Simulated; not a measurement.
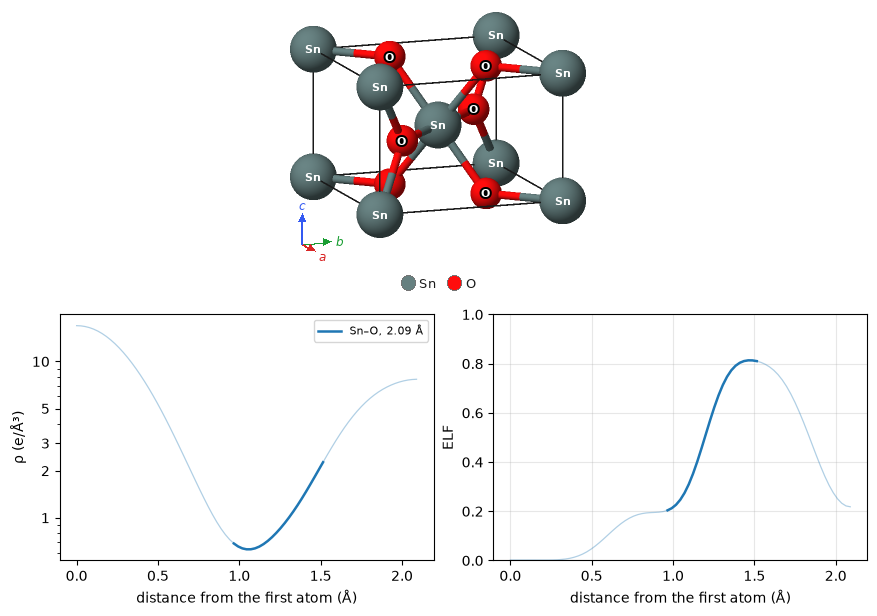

The picture shows: SnO₂. Valence electron density and electron localisation function along straight lines between neighbouring atoms. Thin, pale parts lie inside the atomic spheres. The structure is drawn too.

Space group P4₂/mnm; a structure from a database of computed crystals, not necessarily the ambient phase.

These are results of an electronic-structure code, DFT PBE, scalar-relativistic, plane waves, PAW, not measurements.

In a PAW calculation such maps are meaningful between the atoms, not at the nuclei.

Input file:

```
crystal:
  lattice:
    - [4.788004, 0.0, 0.0]
    - [0.0, 4.866582, 0.0]
    - [0.0, 0.0, 3.240898]
  atoms:
    - { symbol: Sn, position: [0.5, 0.5, 0.5] }
    - { symbol: Sn, position: [0.0, 0.0, 0.0] }
    - { symbol: O, position: [0.291855, 0.321042, 0.0] }
    - { symbol: O, position: [0.791855, 0.178958, 0.5] }
    - { symbol: O, position: [0.208145, 0.821042, 0.5] }
    - { symbol: O, position: [0.708145, 0.678958, 0.0] }
basis:
  ecutwfc: 420
kpoints:
  mp_grid: { grid: [6, 6, 8] }
hamiltonian:
  xc: pbe
scf:
  occupations: { method: gaussian, width: 0.02 }
output:
  forces: true
  stress: true
  eigenvalues: true
  write_density: true
  write_potential: true
  elf: true
  volumetric_format: npy
relax:
  adjacent_minimum: "off"
  f_tol: 0.005
  max_steps: 80
  cell: { stress_tol: 0.05 }
```

Run with:

```sh
dft run input.yaml --threads 4 --pin off --max-ram 8192MiB --backend cpu --events-out ev --progress --plain --runs-dir out
```

Below, planes, directions and counts refer to the conventional cell (a = 4.83 Å, b = 4.83 Å, c = 3.24 Å, α = 90.00°, β = 90.00°, γ = 90.00°).

The fields are those of the relaxed geometry.

What can be read from the curves?

Answer. Sn–O (2.09 Å): ρ at the midpoint is about 0.63 e/Å³; the ELF peaks at about 0.80 in the valence shell of O, 0.6 Å from its nucleus, and is about 0.25 at the midpoint; no localised pair shows between them.
